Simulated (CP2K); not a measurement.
System: Si, space group I4/mmm (No. 139), 4 atoms in the primitive cell.

```
Si
1.0
     5.08062    0.00000    0.00000
    -3.62585    3.55892    0.00000
    -0.72738   -1.77946    4.70289
Si
4
Cartesian
  3.5239 0.6363 0.0000
  -2.0691 2.9226 0.0000
  0.7274 1.7795 3.0211
  0.0000 0.0000 1.6818
```

CP2K; LDA, GTH_POTENTIALS Si GTH-PADE-q4; TZVP-MOLOPT-PBE-GTH basis, no spin polarisation, no spin-orbit coupling, 8×8×8 k mesh, Fermi-Dirac smearing of 0.026 eV.

What does the calculation give for the electronic structure? The path is Γ–X–M–Γ–Z–P–N–Z1–M|X–P.

The bands leave a gap. The gap along this path is 0.32 eV and indirect, from the valence-band top at M to the conduction-band bottom at P; the smallest direct gap is 0.49 eV, at M. Two bands meet at the valence-band top at M: it is doubly degenerate (spin aside). The top valence band spans 2.7 eV and the lowest conduction band 2.8 eV. The direct gaps are 4.05 eV at Z1, 2.45 eV at N and 3.32 eV at X.

The basis of atomic orbitals isn't converged, which shifts gaps and empty levels. LDA, GGA and most meta-GGA functionals understate gaps. This isn't the form of Si at room conditions, which is diamond. In reduced coordinates of the cell that was run, X is (0, 0, 0.5), M is (−0.5, 0.5, 0.5), Z is (0.334, 0.334, −0.334), P is (0.25, 0.25, 0.25), N is (0, 0.5, 0) and Z1 is (−0.334, 0.666, 0.334).

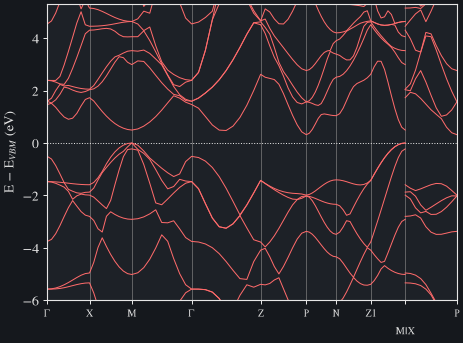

Band structure. Energies are counted from the top of the valence band.

The LDA band structure behind this (4 atoms in its input) took 24 s on 4 MPI ranks of Arm Neoverse V2. Command: `OMP_NUM_THREADS=1 mpirun -n 4 cp2k.psmp -i si_bands.inp -o si_bands.out`. The host was shared, so the time is rough.
